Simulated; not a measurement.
## Two runs on SnO2

System: SnO2 (Pnnm, 6 atoms in the cell).
Method of the first run: DFT PBE, scalar-relativistic, plane waves, PAW, no spin polarisation.

The structure derives from a Materials Project entry. Text and figures count atoms from 1; the logs count them from 0 in places.

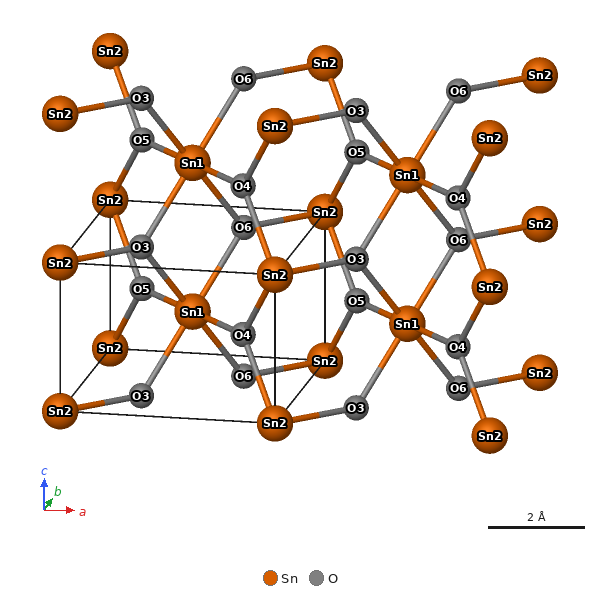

**Figure 1.** The structure (ball-and-stick view of the cell of the calculation, repeated 2 × 1 × 2, seen slightly off an axis; atoms are numbered from 1 in the order of the input). Near neighbours in the crystal (not all of them lie inside the picture): Sn has 6 O at 2.09 to 2.10 Å; O has 3 Sn at 2.09 to 2.10 Å.

**Input, the first run**
```yaml
crystal:
  lattice:
    - [4.6093243421, 0.0, 0.0]
    - [0.0, 5.0456441457, 0.0]
    - [0.0, 0.0, 3.2381666599]
  atoms:
    - { symbol: Sn, position: [0.5, 0.5, 0.5] }
    - { symbol: Sn, position: [0.0, 0.0, 0.0] }
    - { symbol: O, position: [0.3064962475, 0.3066616298, 0.0] }
    - { symbol: O, position: [0.8064962475, 0.1933383702, 0.5] }
    - { symbol: O, position: [0.1935037525, 0.8066616298, 0.5] }
    - { symbol: O, position: [0.6935037525, 0.6933383702, 0.0] }
basis:
  ecutwfc: 420
kpoints:
  mp_grid: { grid: [6, 6, 8] }
hamiltonian:
  xc: pbe
scf:
  occupations: { method: gaussian, width: 0.05 }
output:
  forces: true
  stress: true
  eigenvalues: true
```

Launched with:
```bash
dft run input.yaml --threads 1 --pin off --max-ram 2560MiB --backend cpu --events-out ev --progress --plain --runs-dir out
```

Hardware: 1 thread of Arm Neoverse V2, 128 GiB of memory available, shared host.

**Output, shortened to warnings, some set-up lines, iterations and results (the first run)**
```
Basis set: ecut = 420 eV, 1501 PW (Γ), exchange–correlation on 64×72×48 points (8 copies of the dense FFT grid, shifted against one another)
Symmetry: 8 space group operations
k-points: 80 of 288
Initial density: superposition of atomic densities (neutral atoms: chi_scale 0, normalization atom), corrected by the library's trained network
[...]
SCF iter   1: F=—  HF=-14317.889967 eV  |F-HF|=—  |Δ(HF+E_count)|=         —  Δρ=1.31e-3  dr2=5.75e-4  ethr=1.77e-3  ⟨swp⟩=6.0  Hψ=11174  notcnv=0  defer=5
SCF iter   2: F=—  HF=-14317.891577 eV  |F-HF|=—  |Δ(HF+E_count)|=   1.61e-3  Δρ=6.40e-4  dr2=1.18e-4  ethr=1.10e-6  ⟨swp⟩=2.1  Hψ=5313  notcnv=0  defer=15
SCF iter   3: F=—  HF=-14317.891851 eV  |F-HF|=—  |Δ(HF+E_count)|=   2.74e-4  Δρ=2.64e-4  dr2=3.25e-5  ethr=2.27e-7  ⟨swp⟩=3.0  Hψ=4703  notcnv=0
SCF iter   4: F=—  HF=-14317.891761 eV  |F-HF|=—  |Δ(HF+E_count)|=   8.92e-5  Δρ=4.14e-5  dr2=1.10e-6  ethr=6.25e-8  ⟨swp⟩=2.0  Hψ=3436  notcnv=0
SCF iter   5: F=-14317.891763 eV  HF=-14317.891763 eV  |F-HF|=1.32e-7  |Δ(HF+E_count)|=   1.84e-6  Δρ=1.29e-5  dr2=7.74e-8  ethr=2.12e-9  ⟨swp⟩=2.0  Hψ=3713  notcnv=0
SCF iter   6: F=-14317.891763 eV  HF=-14317.891763 eV  |F-HF|=2.37e-9  |Δ(HF+E_count)|=   1.52e-7  Δρ=3.37e-6  dr2=5.14e-9  ethr=1.49e-10  ⟨swp⟩=5.7  Hψ=9942  notcnv=0
SCF 1 converged in 6 iterations: F = -14317.891763 eV  dr2 = 5.14e-9
SCF converged after 6 iterations
Free energy (F): -14317.891763 eV
Harris-Foulkes:  -14317.891763 eV  (|F-HF|=2.37e-9)
Internal energy: -14317.891763 eV  (E = F + TS)
E sigma→0 (E₀):  -14317.891763 eV
Fermi energy:    9.117596 eV
--- Per-component energies (eV) ---
  E_band       = -152.549181
  E_kinetic    = 1077.964925
  E_local      = -2950.875365  (includes V_loc(G=0)·N_el)
  E_nonlocal   = 133.824071
  E_hartree    = 1518.656667
  E_xc         = -1053.264873
  E_vxc        = -561.683291  (∫ρ·V_xc dr)
  E_paw        = -8928.245725  (= ΣΔE_a)
  E_vpaw       = -889.101919  (= ΣTr[D̂ρ^β])
  E_aug_tail   = 0.009862  (compensation charges beyond the density's cutoff)
  E_ewald      = -4115.961325
  E_smearing   = -0.000000  (= −TS)
  E_closure    = 0.000000  (closes the sum)
  Σ components = -14317.891763   (vs F -14317.891763, Δ=0.00e0)
--- Forces (eV/Å), atoms counted from 1 ---
  atom   1  Sn    -0.00000000     0.00000000     0.00000000
  atom   2  Sn     0.00000000    -0.00000000     0.00000000
  atom   3  O     -0.02256222     0.06988991     0.00000000
  atom   4  O     -0.02256222    -0.06988991     0.00000000
  atom   5  O      0.02256222     0.06988991    -0.00000000
  atom   6  O      0.02256222    -0.06988991    -0.00000000
  max |Σ_I F_I| component: 1.39e-17 eV/Å
--- Stress (GPa, compression-positive) ---
        3.593727       0.000000       0.000000
        0.000000      -3.743310       0.000000
        0.000000       0.000000       0.264200
  P = ⅓ Tr σ = 0.0382 GPa (0.382 kbar)
```

For the second run the input was changed thus:
```diff
-  mp_grid: { grid: [6, 6, 8] }
+  mp_grid: { grid: [5, 5, 6] }
+  dispersion: d3bj
```

Predict how the results change.

The total energies belong to different models, so their difference says nothing on which is more stable or more accurate. The pressure goes from 0.04 to −2.77 GPa. The number of SCF iterations is the same. The irreducible k-points go from 80 to 36. On the same kind of shared host the second run took about 0.46 times as long.

**Output, shortened to warnings, some set-up lines, iterations and results (the second run)**
```
Basis set: ecut = 420 eV, 1501 PW (Γ), exchange–correlation on 64×72×48 points (8 copies of the dense FFT grid, shifted against one another)
Symmetry: 8 space group operations
k-points: 36 of 150
Initial density: superposition of atomic densities (neutral atoms: chi_scale 0, normalization atom), corrected by the library's trained network
[...]
SCF iter   1: F=—  HF=-14319.159492 eV  |F-HF|=—  |Δ(HF+E_count)|=         —  Δρ=1.31e-3  dr2=5.61e-4  ethr=1.77e-3  ⟨swp⟩=5.9  Hψ=5057  notcnv=0  defer=2
SCF iter   2: F=—  HF=-14319.161293 eV  |F-HF|=—  |Δ(HF+E_count)|=   1.80e-3  Δρ=6.38e-4  dr2=1.17e-4  ethr=1.08e-6  ⟨swp⟩=2.2  Hψ=2391  notcnv=0  defer=10
SCF iter   3: F=—  HF=-14319.161566 eV  |F-HF|=—  |Δ(HF+E_count)|=   2.73e-4  Δρ=2.62e-4  dr2=3.22e-5  ethr=2.25e-7  ⟨swp⟩=2.9  Hψ=2145  notcnv=0
SCF iter   4: F=—  HF=-14319.161477 eV  |F-HF|=—  |Δ(HF+E_count)|=   8.88e-5  Δρ=4.21e-5  dr2=1.15e-6  ethr=6.20e-8  ⟨swp⟩=2.0  Hψ=1540  notcnv=0
SCF iter   5: F=-14319.161479 eV  HF=-14319.161479 eV  |F-HF|=1.23e-7  |Δ(HF+E_count)|=   1.83e-6  Δρ=1.32e-5  dr2=8.18e-8  ethr=2.21e-9  ⟨swp⟩=2.2  Hψ=1829  notcnv=0
SCF iter   6: F=-14319.161479 eV  HF=-14319.161479 eV  |F-HF|=3.53e-9  |Δ(HF+E_count)|=   1.45e-7  Δρ=3.67e-6  dr2=6.21e-9  ethr=1.57e-10  ⟨swp⟩=5.6  Hψ=4477  notcnv=0
SCF 1 converged in 6 iterations: F = -14319.161479 eV  dr2 = 6.21e-9
SCF converged after 6 iterations
Free energy (F): -14319.161479 eV
Harris-Foulkes:  -14319.161479 eV  (|F-HF|=3.53e-9)
Internal energy: -14319.161479 eV  (E = F + TS)
E sigma→0 (E₀):  -14319.161479 eV
Fermi energy:    9.117770 eV
--- Per-component energies (eV) ---
  E_band       = -152.545926
  E_kinetic    = 1077.964259
  E_local      = -2950.879090  (includes V_loc(G=0)·N_el)
  E_nonlocal   = 133.827422
  E_hartree    = 1518.662321
  E_xc         = -1053.260385
  E_vxc        = -561.678074  (∫ρ·V_xc dr)
  E_paw        = -8928.254159  (= ΣΔE_a)
  E_vpaw       = -889.114397  (= ΣTr[D̂ρ^β])
  E_aug_tail   = 0.009863  (compensation charges beyond the density's cutoff)
  E_ewald      = -4115.961325
  E_disp       = -1.270384  (pairwise vdW)
  E_smearing   = -0.000000  (= −TS)
  E_closure    = -0.000000  (closes the sum)
  Σ components = -14319.161479   (vs F -14319.161479, Δ=0.00e0)
--- Forces (eV/Å), atoms counted from 1 ---
  atom   1  Sn    -0.00000000    -0.00000000     0.00000000
  atom   2  Sn     0.00000000    -0.00000000     0.00000000
  atom   3  O     -0.02709044     0.06757608     0.00000000
  atom   4  O     -0.02709044    -0.06757608     0.00000000
  atom   5  O      0.02709044     0.06757608    -0.00000000
  atom   6  O      0.02709044    -0.06757608    -0.00000000
  max |Σ_I F_I| component: 1.39e-17 eV/Å
--- Stress (GPa, compression-positive) ---
        0.756905       0.000000       0.000000
        0.000000      -6.581874      -0.000000
        0.000000      -0.000000      -2.498102
  P = ⅓ Tr σ = -2.7744 GPa (-27.744 kbar)
```

**The two runs side by side**

```tsv
quantity	the first run	the second run
outcome	converged	converged
free energy per atom (eV)	−2386.3153	−2386.5269
gap on the mesh (eV)	0.65	0.65
pressure (GPa)	0.04	−2.77
largest force (eV/Å)	0.073	0.073
SCF iterations	6	6
irreducible k-points	80	36
plane waves at Γ	1501	1501
wall time (shared host)	10 s	4.6 s
```

For the second run: These settings are looser than, or depart from, a standard set-up, so the numbers are not reference values for this system.
